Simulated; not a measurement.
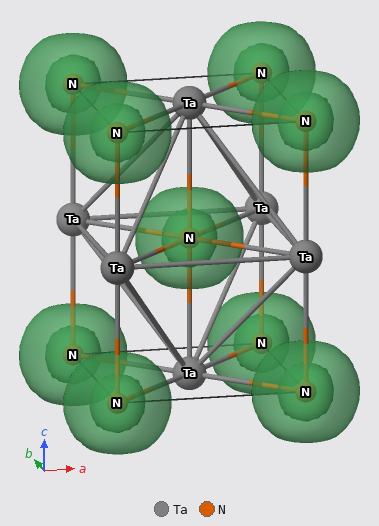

Figure 1: TaN. Isosurface of the electron localisation function at 0.7 (green), seen slightly off an axis. Core shells and regions of very low density are left out. Sticks mark near contacts.

Space group I4/mmm; changed on purpose from its base cell (biaxial strain in the a-b plane, c and atoms relaxed: -1.5 %); computed pressure about 9 GPa in this cell.

These are results of an electronic-structure code, DFT r2SCAN, scalar-relativistic, plane waves, PAW, not measurements.

In a PAW calculation such maps are meaningful between the atoms, not at the nuclei.

### Identify the bonds, lone pairs and shells in this picture.

The surface consists of two regions wrapped around N (the valence shell of each), counted in one cell of 4 atoms. Any copies at cell faces, edges or corners count once. Along the contacts the grid gives the following. Ta–N (2.17 Å): the ELF peaks at about 0.80 in the valence shell of N, 0.6 Å from its nucleus, and is about 0.15 at the midpoint (no localised pair shows between them). Ta–Ta (3.06 Å): the ELF is about 0.20 at the midpoint: no localised pair shows between them.

### Metal or insulator at this level of theory?

It has no gap at the Fermi level in this calculation; for some compounds with open d or f shells that is a failure of the functional, or of the magnetic order tried, and not a property.

Cost: the r2SCAN cell relaxation behind this (4 atoms in its input) took 3.8 min (wall time) on one thread of Intel Xeon at 2.5 GHz (Skylake/Cascade Lake), with a peak memory of 0.68 GiB. The command was `dft run input.yaml --threads 1 --pin off --max-ram 2560MiB --backend cpu --events-out ev --progress --plain --runs-dir out`. The host was shared, and the program was a development build.
